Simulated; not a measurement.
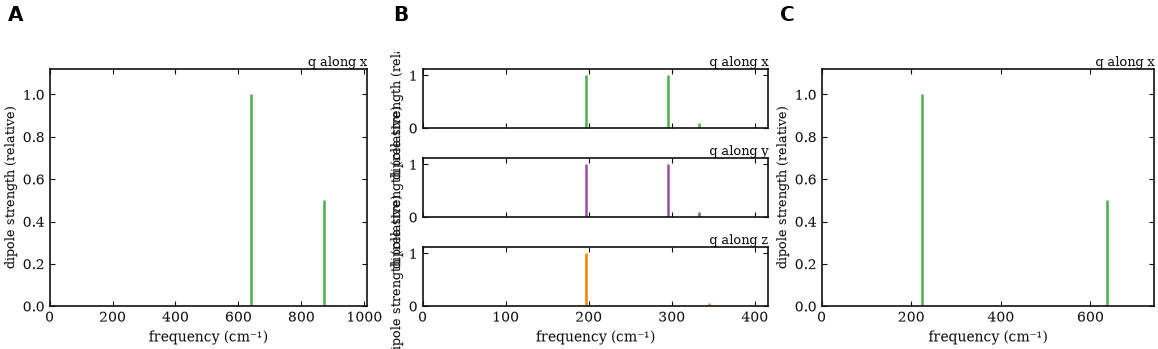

Each panel shows the polar optical modes, transverse and longitudinal, approaching the zone centre along x for one of these solids: AlN, F-43m (No. 216), 10.6 Å³/atom; SnS₂, P-3m1 (No. 164), 24.1 Å³/atom; ZrO₂, Fm-3m (No. 225), 11.1 Å³/atom.

Computed with an electronic-structure code: optical phonons of an insulator on the approach to the zone centre along x, y and z with the field of polar modes, imaginary frequencies are negative; plane waves with PAW datasets. Level: PBE, no spin polarisation.

**Which panel belongs to which solid?**

A is AlN (strongest line at 639.4, highest clear line at 873.3 cm⁻¹); B is SnS₂ (strongest line at 197.1, highest clear line at 295.7 cm⁻¹); C is ZrO₂ (strongest line at 224.4, highest clear line at 636.2 cm⁻¹).

For SnS₂, limits of the calculation: weakly bound, no dispersion correction.

Time and hardware: 3 timed runs behind this (PBE phonon) needed 31 s to 7.6 min of wall time each, on one thread of Arm Neoverse V1. The hosts were shared, and the program was a development build.
